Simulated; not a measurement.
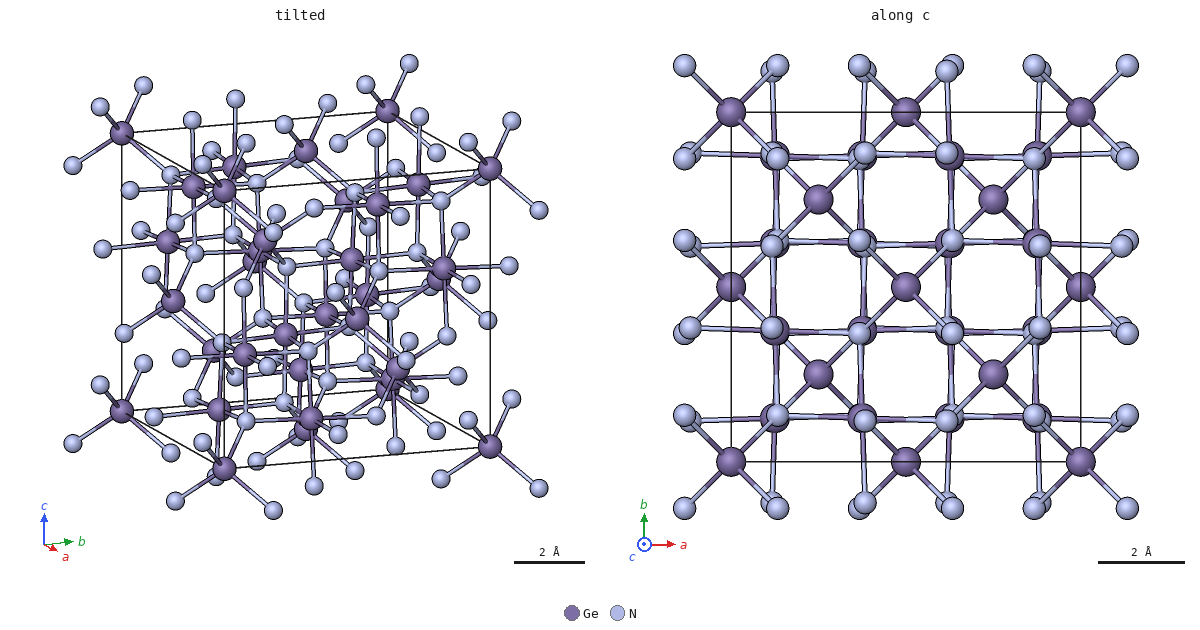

The crystal in a ball-and-stick representation, seen slightly off an axis and along the c axis. The lines enclose the conventional unit cell; boundary atoms appear with their images. A few atoms beyond the faces are included.

Ge₃N₄, space group Fd-3m (No. 227), a = 8.22 Å, b = 8.22 Å, c = 8.22 Å, α = 90.00°, β = 90.00°, γ = 90.00°.

Level of theory and settings: DFT, PBE, plane waves, PAW, a basis cut at 420 eV, k-points about 0.22 Å⁻¹ apart, Fermi-Dirac smearing of 0.02 eV, no spin polarisation.

What is the band gap, if any?

A semiconductor at this level, with a gap of 2.26 eV, indirect; the smallest direct gap is 2.27 eV.

What is the computed pressure?

The computed pressure is 8.3 GPa (compressed: it would expand).

The structure was taken from a structure as deposited in the Crystallography Open Database. Earlier steps of the study may have refined or changed the cell and positions. It went into a calculation with the program.

At this level of theory the cell isn't at rest (compressed, at 8 GPa), so its distances can differ from those at equilibrium, the more so the softer the solid.

Time and hardware: the PBE band structure behind this (14 atoms in its input) took 31 s of wall time on one NVIDIA H100 GPU, with one thread of AMD EPYC 7R13 (Zen 3). The host was shared, and the program was a development build.
